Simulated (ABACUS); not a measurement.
# Electronic-structure run, with input and output: BN (part 2 of 2)

The same run, continued: BN (R3m, 2 atoms in the cell); Kohn-Sham DFT of a periodic cell, TPSS, SG15 ONCV 1.2 PBE, no spin polarisation (ABACUS 3.10.1); cutoff 1319.75 eV, 8×8×8 k-mesh, fermi-dirac of 0.05 eV. The structure derives from a Materials Project entry.

Geometry of the input (Å; fractional positions):
```
1.2511  0.7223  3.3729
-1.2511  0.7223  3.3729
0.0000  -1.4447  3.3729
N  0.6672  0.6672  0.6672
B  0.0003  0.0003  0.0003
```

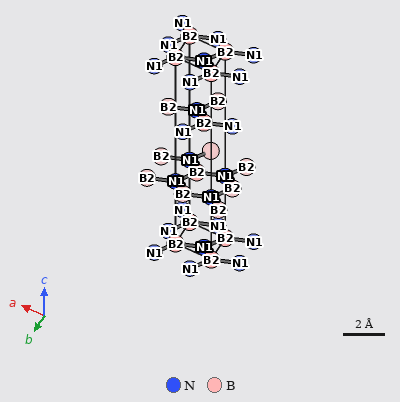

**Figure 1.** The input geometry (ball-and-stick view of the cell 3 times as large as that of the calculation, set on its symmetry axes, seen at an oblique angle; neighbours outside the cell are drawn fainter; atoms are numbered from 1 in the order of the input).

What the program printed, continued
```
 SETUP K-POINTS
                                    nspin = 1
                   Input type of k points = Monkhorst-Pack(Gamma)
                                   nkstot = 512
                       right hand lattice = 1
(for reciprocal lattice: )
                             BRAVAIS TYPE = 7
                     BRAVAIS LATTICE NAME = 07. Rhombohedral (Trigonal) cell
                                    ibrav = 7
                       right hand lattice = 1
(for k-lattice: )
                             BRAVAIS TYPE = 7
                     BRAVAIS LATTICE NAME = 07. Rhombohedral (Trigonal) cell
                                    ibrav = 7
                       right hand lattice = 1
                        ROTATION MATRICES = 12
                               nkstot_ibz = 65
K-POINTS REDUCTION ACCORDING TO SYMMETRY
     IBZ    DIRECT_X    DIRECT_Y    DIRECT_Z  WEIGHT  ibz2bz
       1  0.00000000  0.00000000  0.00000000  0.0020       0
       2  0.12500000  0.00000000  0.00000000  0.0117       1
       3  0.25000000  0.00000000  0.00000000  0.0117       2
       4  0.37500000  0.00000000  0.00000000  0.0117       3
       5  0.50000000  0.00000000  0.00000000  0.0059       4
       6  0.12500000  0.12500000  0.00000000  0.0117       9
       7  0.25000000  0.12500000  0.00000000  0.0234      10
       8  0.37500000  0.12500000  0.00000000  0.0234      11
       9  0.50000000  0.12500000  0.00000000  0.0234      12
      10 -0.12500000  0.37500000  0.00000000  0.0234      13
      11 -0.12500000  0.25000000  0.00000000  0.0234      14
      12 -0.12500000  0.12500000  0.00000000  0.0117      15
      13  0.25000000  0.25000000  0.00000000  0.0117      18
      14  0.37500000  0.25000000  0.00000000  0.0234      19
      15  0.50000000  0.25000000  0.00000000  0.0234      20
      16 -0.25000000  0.37500000  0.00000000  0.0234      21
      17 -0.25000000  0.25000000  0.00000000  0.0117      22
      18  0.37500000  0.37500000  0.00000000  0.0117      27
      19  0.50000000  0.37500000  0.00000000  0.0234      28
      20 -0.37500000  0.37500000  0.00000000  0.0117      29
      21  0.50000000  0.50000000  0.00000000  0.0059      36
      22  0.12500000  0.12500000  0.12500000  0.0039      73
      23  0.12500000  0.12500000  0.25000000  0.0117      74
      24  0.12500000  0.12500000  0.37500000  0.0117      75
      25  0.50000000  0.12500000  0.12500000  0.0117      76
      26 -0.12500000  0.37500000 -0.12500000  0.0117      77
      27 -0.25000000  0.12500000  0.12500000  0.0117      78
      28 -0.12500000  0.12500000  0.12500000  0.0117      79
      29  0.25000000  0.25000000  0.12500000  0.0117      82
      30  0.37500000  0.25000000  0.12500000  0.0234      83
[... 35 further k points ...]

                               nkstot now = 65
[... K-POINTS DIRECT COORDINATES: 65 rows ...]

           k-point number in this process = 17
       minimum distributed K point number = 16
[... stars of the k points ...]

[... K-POINTS CARTESIAN COORDINATES: 17 rows ...]

[... K-POINTS DIRECT COORDINATES: 17 rows ...]

 SETUP PLANE WAVES FOR WAVE FUNCTIONS
     energy cutoff for wavefunc (unit:Ry) = 97
              fft grid for wave functions = [ 45, 45, 45 ]
                    number of plane waves = 2505
                         number of sticks = 279

 PARALLEL PW FOR WAVE FUNCTIONS
     PROC   COLUMNS(POT)             PW
        1            279           2505
 --------------- sum -------------------
        1            279           2505

 SETUP NONLOCAL PSEUDOPOTENTIALS IN PLANE WAVE BASIS
 N non-local projectors:
 projector 1 L=0
 projector 2 L=0
 projector 3 L=1
 projector 4 L=1
 B non-local projectors:
 projector 1 L=0
 projector 2 L=0
 projector 3 L=1
 projector 4 L=1
      TOTAL NUMBER OF NONLOCAL PROJECTORS = 16

 Init Non-Local PseudoPotential table :
 Init Non-Local-Pseudopotential done.

                                     npwx = 2009

 -------------------------------------------
 SELF-CONSISTENT
 -------------------------------------------
                                 init_chg = atomic

 PW ALGORITHM --------------- ION=   1  ELEC=   1--------------------------------

 Density error is 0.345262066856
                          Error Threshold = 0.01
----------------------------------------------------------
     Energy           Rydberg                 eV
----------------------------------------------------------
 E_KohnSham     -25.6598414771       -349.1200538653
 E_Harris       -23.3697573453       -317.9618607728
 E_Fermi        0.3491204439         4.7500273247
----------------------------------------------------------

 PW ALGORITHM --------------- ION=   1  ELEC=   2--------------------------------

 Density error is 0.0771287778607
                          Error Threshold = 0.0043157758357
----------------------------------------------------------
     Energy           Rydberg                 eV
----------------------------------------------------------
 E_KohnSham     -25.7332273565       -350.1185199777
 E_Harris       -26.3123728233       -357.9981982966
 E_Fermi        0.4673496922         6.3586187726
----------------------------------------------------------

 PW ALGORITHM --------------- ION=   1  ELEC=   3--------------------------------

 Density error is 0.0034223948455
                          Error Threshold = 0.000964109723258
----------------------------------------------------------
     Energy           Rydberg                 eV
----------------------------------------------------------
 E_KohnSham     -25.7492100538       -350.3359757312
 E_Harris       -25.5250506056       -347.2861299749
 E_Fermi        0.4357034003         5.9280488814
----------------------------------------------------------

 PW ALGORITHM --------------- ION=   1  ELEC=   4--------------------------------

 Density error is 4.73833836044e-05
                          Error Threshold = 4.27799355687e-05
----------------------------------------------------------
     Energy           Rydberg                 eV
----------------------------------------------------------
 E_KohnSham     -25.7496903877       -350.3425110081
 E_Harris       -25.7384712520       -350.1898668362
 E_Fermi        0.4522172388         6.1527311811
----------------------------------------------------------

 PW ALGORITHM --------------- ION=   1  ELEC=   5--------------------------------

 Density error is 3.17509361717e-06
                          Error Threshold = 5.92292295055e-07
----------------------------------------------------------
     Energy           Rydberg                 eV
----------------------------------------------------------
 E_KohnSham     -25.7497131413       -350.3428205866
 E_Harris       -25.7447046340       -350.2746763498
 E_Fermi        0.4542401402         6.1802541664
----------------------------------------------------------

 PW ALGORITHM --------------- ION=   1  ELEC=   6--------------------------------

 Density error is 1.28385674567e-07
                          Error Threshold = 3.96886702146e-08
----------------------------------------------------------
     Energy           Rydberg                 eV
----------------------------------------------------------
 E_KohnSham     -25.7497153503       -350.3428506427
 E_Harris       -25.7495250080       -350.3402609018
 E_Fermi        0.4552645030         6.1941913385
----------------------------------------------------------

 PW ALGORITHM --------------- ION=   1  ELEC=   7--------------------------------

 Density error is 5.48394185016e-09
                          Error Threshold = 1.60482093208e-09
----------------------------------------------------------
     Energy           Rydberg                 eV
----------------------------------------------------------
 E_KohnSham     -25.7497155327       -350.3428531237
 E_KS(sigma->0) -25.7497155327       -350.3428531237
 E_Harris       -25.7494438078       -350.3391561169
 E_band         -1.5953562068        -21.7059347522
 E_one_elec     -8.8200732472        -120.0032529389
 E_Hartree      8.4723330689         115.2720050914
 E_xc           -7.3812104805        -100.4265206722
 E_Ewald        -18.0207648739       -245.1850846039
 E_entropy(-TS) -0.0000000000        -0.0000000000
 E_descf        0.0000000000         0.0000000000
 E_exx          0.0000000000         0.0000000000
 E_Fermi        0.4554112252         6.1961875963
----------------------------------------------------------

 charge density convergence is achieved
 final etot is -350.34285312 eV
 EFERMI = 6.1961875963 eV

 STATE ENERGY(eV) AND OCCUPATIONS    NSPIN == 1
 1/17 kpoint (Cartesian) = 0.0000 0.0000 0.0000 (1975 pws)
       1       -13.6094     0.00390625
       2       0.293952     0.00390625
       3        3.16767     0.00390625
       4        3.16767     0.00390625
       5        9.91673    1.88580e-35
       6        16.8064        0.00000
       7        16.8064        0.00000
       8        18.0636        0.00000
       9        19.8116        0.00000
      10        30.8484        0.00000
      11        32.8612        0.00000
      12        34.2739        0.00000
      13        34.2739        0.00000
      14        36.9255        0.00000

 2/17 kpoint (Cartesian) = 0.049955 0.028842 0.012353 (1995 pws)
       1       -13.2976      0.0234375
       2       0.635657      0.0234375
       3        1.96342      0.0234375
       4        2.62776      0.0234375
       5        10.5283    5.52147e-40
       6        16.6124        0.00000
       7        17.0286        0.00000
       8        18.1119        0.00000
       9        20.7380        0.00000
      10        29.5541        0.00000
      11        31.6191        0.00000
      12        31.6930        0.00000
      13        34.3199        0.00000
      14        38.5773        0.00000

 3/17 kpoint (Cartesian) = 0.099910 0.057683 0.024706 (1988 pws)
       1       -12.4082      0.0234375
       2      -0.647097      0.0234375
       3        1.55418      0.0234375
       4        1.63067      0.0234375
       5        11.9770    1.43942e-52
       6        14.5626    5.01220e-75
       7        16.4305        0.00000
       8        21.3523        0.00000
       9        22.3794        0.00000
      10        25.9951        0.00000
      11        29.0004        0.00000
      12        31.7438        0.00000
      13        34.7286        0.00000
      14        37.7271        0.00000

 4/17 kpoint (Cartesian) = 0.14987 0.086525 0.037060 (1990 pws)
       1       -11.1634      0.0234375
       2       -3.25810      0.0234375
       3       0.684860      0.0234375
       4        3.04903      0.0234375
       5        11.4066    1.29601e-47
       6        14.2142    5.32506e-72
       7        16.7023        0.00000
       8        21.7198        0.00000
       9        25.1776        0.00000
      10        25.1831        0.00000
      11        27.3972        0.00000
      12        29.5371        0.00000
      13        34.7164        0.00000
      14        37.3872        0.00000

 5/17 kpoint (Cartesian) = 0.19982 0.11537 0.049413 (1984 pws)
       1       -10.4036      0.0117188
       2       -4.51832      0.0117188
       3       0.365423      0.0117188
       4        3.94689      0.0117188
       5        10.0420    4.62109e-36
       6        14.8879    3.74707e-78
       7        17.9027        0.00000
       8        19.9067        0.00000
       9        24.9306        0.00000
      10        26.8504        0.00000
      11        27.2460        0.00000
      12        29.4376        0.00000
      13        34.0318        0.00000
      14        37.3201        0.00000

 6/17 kpoint (Cartesian) = 0.0000 0.057683 0.024706 (1989 pws)
       1       -13.2858      0.0234375
       2       0.516005      0.0234375
       3        1.97788      0.0234375
       4        2.61717      0.0234375
       5        10.7449    7.24816e-42
       6        16.5350        0.00000
       7        17.0820        0.00000
       8        18.1063        0.00000
       9        20.7506        0.00000
      10        29.2016        0.00000
      11        31.6444        0.00000
      12        32.5853        0.00000
      13        34.1137        0.00000
      14        38.7984        0.00000

[... levels at 11 further k points ...]

------------------------------------------------------------------------------------------
 TOTAL-FORCE (eV/Angstrom)
------------------------------------------------------------------------------------------
                        N1         0.0000000000         0.0000000000        -0.0139406619
                        B1         0.0000000000         0.0000000000         0.0139406619
------------------------------------------------------------------------------------------

----------------------------------------------------------------
 TOTAL-STRESS (KBAR)
----------------------------------------------------------------
        26.2796768052         0.0000000000         0.0000000000
        -0.0000000000        26.2796768046        -0.0000000003
        -0.0000000000        -0.0000000003        20.2792996564
----------------------------------------------------------------
 TOTAL-PRESSURE: 24.279551 KBAR

 --------------------------------------------
 !FINAL_ETOT_IS -350.3428531236882577 eV
 --------------------------------------------
```

Results in brief

| quantity | value |
| --- | --- |
| outcome | converged |
| space group (tolerance 0.01 Å) | R3m (160) |
| electrons treated | 8 |
| free energy | −350.3429 eV |
| Fermi energy of the self-consistent step | 6.196 eV |
| gap on the k-point mesh | 4.46 eV |
| pressure | 2.43 GPa |
| largest force (length of the vector) | 0.014 eV/Å |

Hardware used: 4 MPI ranks of Intel Xeon Platinum 8488C (Sapphire Rapids). The host was shared with other jobs.
